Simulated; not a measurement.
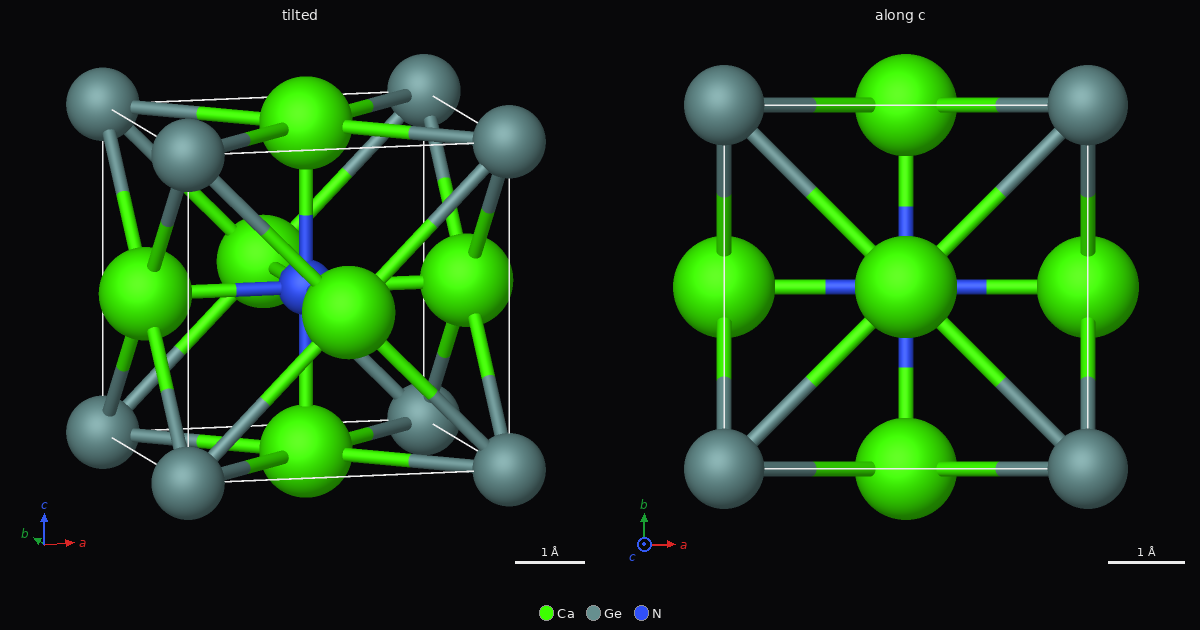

We look at a ball-and-stick model of the crystal slightly off an axis and along the c axis. Thin lines show the conventional unit cell, with boundary atoms drawn in all their periodic places. Cell: a = 4.82 Å, b = 4.82 Å, c = 4.82 Å, α = 90.00°, β = 90.00°, γ = 90.00°.

Its origin is a structure as deposited in the Crystallography Open Database. Earlier steps of the study may have refined or changed the cell and positions. The program was used for an electronic-structure calculation on it.

Question: Describe the crystal.

Answer: This is Ca₃GeN. It takes space group Pm-3m (No. 221) on a primitive cubic lattice. In terms of structure types, this is cubic antiperovskite. Counting shared atoms by their share gives 3 Ca, 1 Ge, 1 N, or 5 atoms. The Ca atoms are each bonded to four Ge and two N in a distorted octahedral arrangement (about 3.4 Å to Ge, 2.4 Å to N). Each Ge atom is coordinated by twelve Ca in a cuboctahedral arrangement at about 3.4 Å. N bonds to six Ca in an octahedral arrangement at about 2.4 Å. The bonds build a three-dimensional framework.

Level of theory and settings: DFT PBE, scalar-relativistic, plane waves, PAW, E_cut = 420 eV, k-point mesh 8×8×8, Gaussian smearing of 0.1 eV, no spin polarisation.

Question: What is the band gap, if any?

Answer: No gap: in this calculation bands cross the Fermi level.

Question: How charged are the atoms, by the Bader scheme?

Answer: Ca +1.31 e; Ge -1.98 e; N -1.93 e.

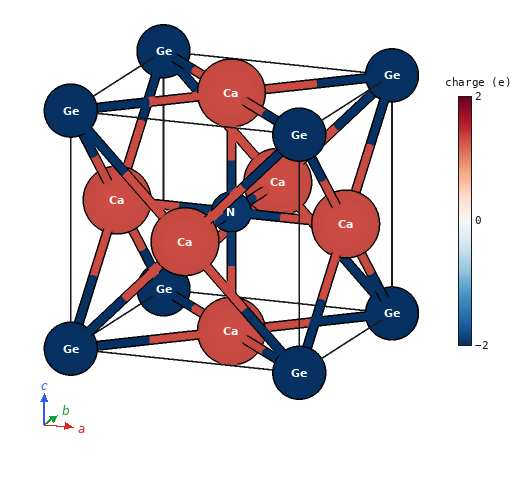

The atoms coloured by those charges. The run's cell of 5 atoms is drawn.

Question: Are forces and stress small enough to call this relaxed?

Answer: Yes. All forces vanish to within 0.01 eV/Å. The pressure is 0.0 GPa, close to zero.

Cost: a run of the PBE single point behind this (5 atoms in its input) took 45 s of wall time on one thread (processor not recorded). The program was a development build.
